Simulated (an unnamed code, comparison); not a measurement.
System: LiCu₂O₂ (orthorhombic), space group Pnma (No. 62).

Calculation (unnamed code): density functional and related methods for the ideal system with static nuclei, beside a published experiment.

```json
{"setting": "method", "value": "PBE"}
{"setting": "wave cutoff", "value": "420 eV"}
{"setting": "k mesh", "value": "6x12x4"}
```

The measurement: powder X-ray diffraction; powder.

What does the calculation give for the comparison of calculated and measured values of the lattice constant? The cases: a; b; c.

The mean deviation, computed less measured, is 0.09 Å and the mean absolute deviation 0.09 Å; every computed value is too high. The largest miss is that of c: 12.64 computed against 12.42 Å measured. The values, computed (measured): a 5.74 (5.73); b 2.89 (2.86); c 12.64 (12.42).

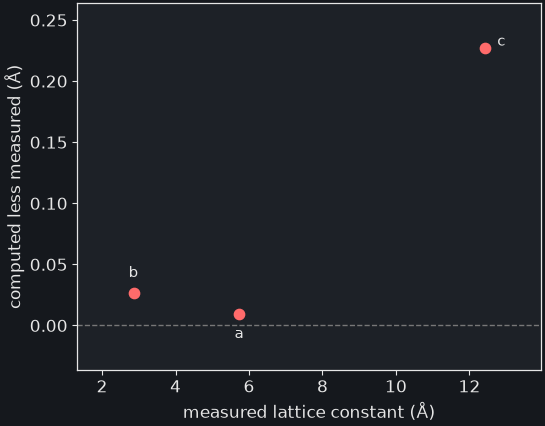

The deviations are plotted against the measured values.

Note: about the measurement of a: room temperature, exact value not stated; crushed flux-grown crystals; same axis of the same Pnma phase; measured at room temperature, computed for static nuclei; about the measurement of b: room temperature, exact value not stated; crushed flux-grown crystals; same axis of the same Pnma phase; measured at room temperature, computed for static nuclei; about the measurement of c: room temperature, exact value not stated; crushed flux-grown crystals; same axis of the same Pnma phase; measured at room temperature, computed for static nuclei.

Notes kept with the whole set of runs made for this paper; some concern runs or levels that aren't shown here:
- Runs in an order other than the parallel one start from the cell relaxed with parallel moments.
- Several PBE runs start on purpose from the saved state of the run before and warn of a different spin seed; their moments stay within 0.005 μB of the ground state's.
- Several r2SCAN runs start on purpose from the saved state of the run before and warn of a different spin seed; their moments stay within 0.005 μB of the ground state's.
- the start cell is a database cell that was itself relaxed by computation, not a measured one; it is no yardstick for the cells computed here.

Wall time of the runs with 20 atoms in the input, where recorded: PBE cell relaxation, 3.7 min on 8 threads of AMD EPYC 7R43 (Zen 3); r2SCAN cell relaxation, 4.3 min on 8 threads of Intel Xeon Platinum 8488C (Sapphire Rapids). Launch command: `dft run input.yaml --threads 8 --pin off --max-ram 22528MiB --backend cpu --events-out ev --progress --plain --runs-dir out`. This isn't a like-for-like benchmark. The hosts were shared, so the times are rough. The unnamed code was a development build.
